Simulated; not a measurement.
# In$_{24}$As$_{23}$O: single-point calculation (part 3 of 3)

The same run, continued: In$_{24}$As$_{23}$O (defect cell, 48 atoms in the cell); DFT PBE, scalar-relativistic, plane waves, PAW, spin-polarised; cutoff 420 eV, 1×1×1 k-mesh, Gaussian smearing of 0.05 eV, collinear spins. The structure derives from a Materials Project entry.

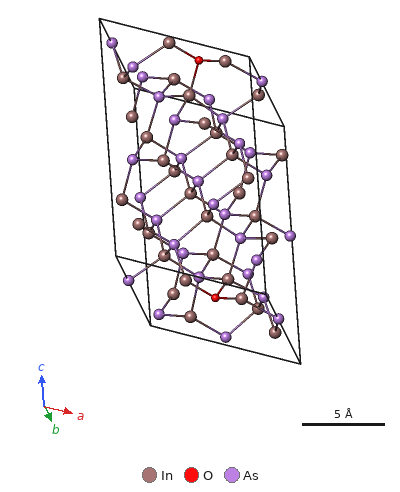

**Figure 1.** The structure as given in the input (ball-and-stick view of the cell of the calculation, seen at an oblique angle). An atom can appear more than once, as a periodic image.

## The program's output, continued
```
  k-point 0 ↓: bands = ["-27.7792", "-27.7784", "-27.7689", "-27.7592", "-27.7572", "-27.7529", "-27.7420", "-27.7382", "-27.7369", "-27.7360", ... 189 levels left out ..., "-6.9314", "-6.9312", "-6.9301", "-6.9294", "-6.9269", "-6.9257", "-6.9225", "-6.9191", "-6.9188", "-6.9162", "-6.9138", "-6.9126", "-6.9103", "-6.9070", "-6.9066", "-6.9044", "-6.8970", "-6.8953", "-6.8921", "-6.8898", "-6.8888", "-6.8876", "-6.8867", "-6.8834", "-6.8824", "-6.8809", "-6.8804", "-6.8793", "-6.8773",
      "-6.8751", "-6.8727", "-6.8710", "-6.8692", "-6.8660", "-6.8637", "-6.8634", "-6.8197", "-4.2744", "-3.6652", "-3.6275", "-3.2857", "-3.2648", "-3.2136", "-3.1949", "-3.1838", "-3.1737", "-3.1546", "-3.0941", "-3.0016", "-2.9102", "-2.7640", "-2.7574", "-2.7468", "-2.6762", "-2.6101", "-2.5999", "-2.5969", "-2.5914", "-2.5761", "-2.4727", "1.4507", "1.5292", "1.5395", "1.6885", "1.7224", "1.7334", "1.8444", "1.8650", "1.8777",
      "1.9860", "2.0230", "2.0766", "2.2525", "2.4230", "2.4965", "2.5597", "2.6256", "2.7000", "2.7280", "2.7401", "2.7585", "3.3650", "3.5328", "3.6536", "3.7517", "3.7936", "4.0410", "4.0803", "4.2639", "4.3383", "4.4820", "4.8687", "4.8961", "4.9378", "4.9847", "5.0868", "5.1285", "5.1455", "5.2101", "5.2780", "5.3955", "5.4381", "5.4826", "5.5151", "5.5286", "5.5329", "5.5561", "5.5630", "5.5633",
      "5.5777", "5.5786", "5.6046", "5.6122", "5.6429", "5.6708", "5.6730", "5.6803", "5.6988", "5.7131", "5.7201", "5.7447", "5.7813", "6.1563", "6.2276", "6.2443", "6.3490", "6.3518", "6.4068", "6.4471", "6.5188", "7.0886", "7.1985", "7.2463", "7.8924", "8.4687", "8.5859", "8.6567", "8.6726", "8.9042", "9.1078", "9.1343", "9.1746", "9.3452", "9.7157", "9.7463", "9.7556", "9.8722", "9.8950", "9.8971",
      "9.9259", "9.9377", "9.9618", "10.1062", "10.1239", "10.3159", "10.4235", "10.4607", "10.4913", "10.5153", "10.6421", "10.6845", "10.8429", "10.8898", "10.9437", "10.9679", "11.0029", "11.0374", "11.0649", "11.0947", "11.1135", "11.1696", "11.2113", "11.2493", "11.2944", "11.3112", "11.3217", "11.3776", "11.4625", "11.8646", "11.9038", "12.0408", "12.0912", "12.2401", "12.2611", "12.2958", "12.3150", "12.3487", "12.4030", "12.4041",
      "12.4430", "12.4894", "12.5396", "12.6095", "12.6946", "12.9027", "12.9608", "12.9718", "13.1040", "13.1377", "13.1546"]
--- Löwdin populations: 48 sites ---
  site symbol       q [e]    m [muB]
     0     In     12.5614    -0.0000
     1     In     12.7182    -0.0000
     2     In     12.7184    -0.0000
     3     In     12.7196    -0.0000
     4     In     12.7192    -0.0000
     5     In     12.7137    -0.0000
     6     In     12.7140    -0.0000
     7     In     12.7141    -0.0000
     8     In     12.7192    -0.0000
     9     In     12.7136    -0.0000
    10     In     12.7193    -0.0000
    11     In     12.7185    -0.0000
    12     In     12.5809     0.0000
    13     In     12.7173    -0.0000
    14     In     12.7176    -0.0000
    15     In     12.5784     0.0000
    16     In     12.7264    -0.0000
    17     In     12.7178    -0.0000
    18     In     12.7163    -0.0000
    19     In     12.7162    -0.0000
    20     In     12.7265    -0.0000
    21     In     12.7178    -0.0000
    22     In     12.5793     0.0000
    23     In     12.7174    -0.0000
    24      O      6.6861     0.0000
    25     As     15.2459     0.0000
    26     As     15.2478     0.0000
    27     As     15.2468     0.0000
    28     As     15.2531     0.0000
    29     As     15.2576     0.0000
    30     As     15.2521     0.0000
    31     As     15.2521     0.0000
    32     As     15.2531     0.0000
    33     As     15.2574     0.0000
    34     As     15.2468     0.0000
    35     As     15.2477     0.0000
    36     As     15.2381     0.0000
    37     As     15.2473     0.0000
    38     As     15.2589     0.0000
    39     As     15.2482     0.0000
    40     As     15.2500     0.0000
    41     As     15.2518     0.0000
    42     As     15.2533     0.0000
    43     As     15.2532     0.0000
    44     As     15.2500     0.0000
    45     As     15.2518     0.0000
    46     As     15.2483     0.0000
    47     As     15.2588     0.0000
  spilling = 0.001331 (of n_electrons = 663.000000)
--- Bader charges: 48 sites ---
  site symbol  charge [e]  shift [e]    m [muB]
     0     In      0.8894     0.0015     0.0000
     1     In      0.7274     0.0020     0.0000
     2     In      0.7277     0.0018     0.0000
     3     In      0.7282     0.0017     0.0000
     4     In      0.7278     0.0017     0.0000
     5     In      0.7361     0.0019     0.0000
     6     In      0.7348     0.0018     0.0000
     7     In      0.7347     0.0018     0.0000
     8     In      0.7278     0.0017     0.0000
     9     In      0.7363     0.0019     0.0000
    10     In      0.7284     0.0017     0.0000
    11     In      0.7276     0.0018     0.0000
    12     In      0.8650     0.0012     0.0000
    13     In      0.7239     0.0018     0.0000
    14     In      0.7223     0.0017     0.0000
    15     In      0.8712     0.0014     0.0000
    16     In      0.7171     0.0016     0.0000
    17     In      0.7297     0.0019     0.0000
    18     In      0.7271     0.0017     0.0000
    19     In      0.7272     0.0017     0.0000
    20     In      0.7170     0.0016     0.0000
    21     In      0.7297     0.0019     0.0000
    22     In      0.8699     0.0014     0.0000
    23     In      0.7224     0.0017     0.0000
    24      O     -1.1924     0.0015     0.0000
    25     As     -0.7316     0.0020     0.0000
    26     As     -0.7245     0.0016     0.0000
    27     As     -0.7221     0.0015     0.0000
    28     As     -0.7243     0.0016     0.0000
    29     As     -0.7392     0.0017     0.0000
    30     As     -0.7351     0.0018     0.0000
    31     As     -0.7351     0.0018     0.0000
    32     As     -0.7243     0.0016     0.0000
    33     As     -0.7390     0.0017     0.0000
    34     As     -0.7221     0.0015     0.0000
    35     As     -0.7244     0.0016     0.0000
    36     As     -0.7180     0.0016     0.0001
    37     As     -0.7373     0.0016     0.0000
    38     As     -0.7443     0.0017     0.0000
    39     As     -0.7283     0.0017     0.0000
    40     As     -0.7352     0.0018     0.0000
    41     As     -0.7417     0.0018     0.0000
    42     As     -0.7401     0.0018     0.0000
    43     As     -0.7399     0.0019     0.0000
    44     As     -0.7352     0.0018     0.0000
    45     As     -0.7417     0.0018     0.0000
    46     As     -0.7285     0.0017     0.0000
    47     As     -0.7440     0.0017     0.0000
  estimated error of the sums over rays = 3.8e-4 e
```

## Key numbers

- outcome: converged
- electrons treated: 663
- free energy: −246616.5854 eV
- Fermi energy: 7.252 eV
- gap on the k-point mesh: none (metallic)
- net moment of the cell: 0.00 μB
- integrated absolute moment: 0.00 μB
- largest force (length of the vector): 0.038 eV/Å
- hardware: 8 threads of Intel Xeon (Granite Rapids), 32 GiB of memory available, shared host
- wall time: 65 s (CPU time 8.5 min)
- peak memory: 3.2 GiB

Warnings of the run: starting moments were lost or changed. The k-point mesh may be coarse for a cell of this size, so the results may not be converged.
